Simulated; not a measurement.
Take the following structure.

```
CELL_PARAMETERS angstrom
4.27908 0.00000 0.00000
-2.13954 3.70579 0.00000
0.00000 0.00000 23.79450
ATOMIC_POSITIONS crystal
Ge 0.00000 0.00000 0.50000
Sb 0.66667 0.33333 0.91713
Sb 0.33333 0.66667 0.34625
Sb 0.33333 0.66667 0.08287
Sb 0.66667 0.33333 0.65375
Te 0.33333 0.66667 0.84538
Te 0.66667 0.33333 0.15462
Te 0.00000 0.00000 0.72528
Te 0.66667 0.33333 0.43000
Te 0.33333 0.66667 0.57000
Te 0.00000 0.00000 0.00000
Te 0.00000 0.00000 0.27472
```

> Say what kind of structure these coordinates give.

Its composition is GeSb₄Te₇. Space group: P-3m1 (No. 164). Lattice: primitive hexagonal. Cell content 1 Ge, 4 Sb, 7 Te; Z = 1. The polyhedra are GeTe6 octahedra and SbTe6 octahedra; they share corners and edges. Ge is linked to six Te in an octahedral arrangement at 2.98 Å. About every Sb there are six Te in an octahedral arrangement at 3.00 to 3.17 Å. With all contacts inside bonding distance counted, the coordination numbers are Te 3 to 6 (mean 4.3). The bonds build GeSb2Te4 and Sb2Te3 layers parallel to (001).

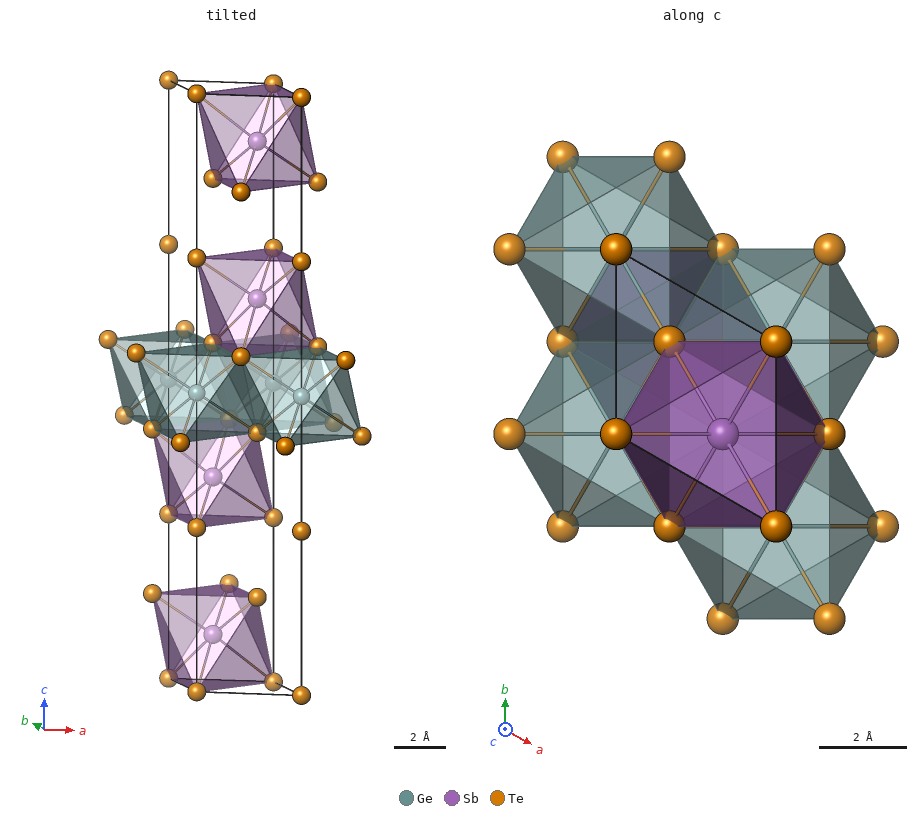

View slightly off an axis and along the c axis, drawn as a polyhedral model. The lines enclose the conventional unit cell; boundary atoms appear with their images. A few atoms beyond the faces are included. Colours: germanium teal, antimony purple, tellurium orange.

It goes back to a structure listed in the Materials Project. It was relaxed at fixed volume with the program, DFT PBEsol, scalar-relativistic, plane waves, PAW.

A run of the PBEsol fixed-volume relaxation behind this (12 atoms in its input) took 3.1 min of wall time on 2 threads of Intel Xeon 6975P-C (Granite Rapids), with a peak memory of 1.5 GiB. Command: `dft run input.yaml --threads 2 --pin off --max-ram 5120MiB --backend cpu --events-out ev --progress --plain --runs-dir out`. The host was shared, so the time is rough. The program was a development build.
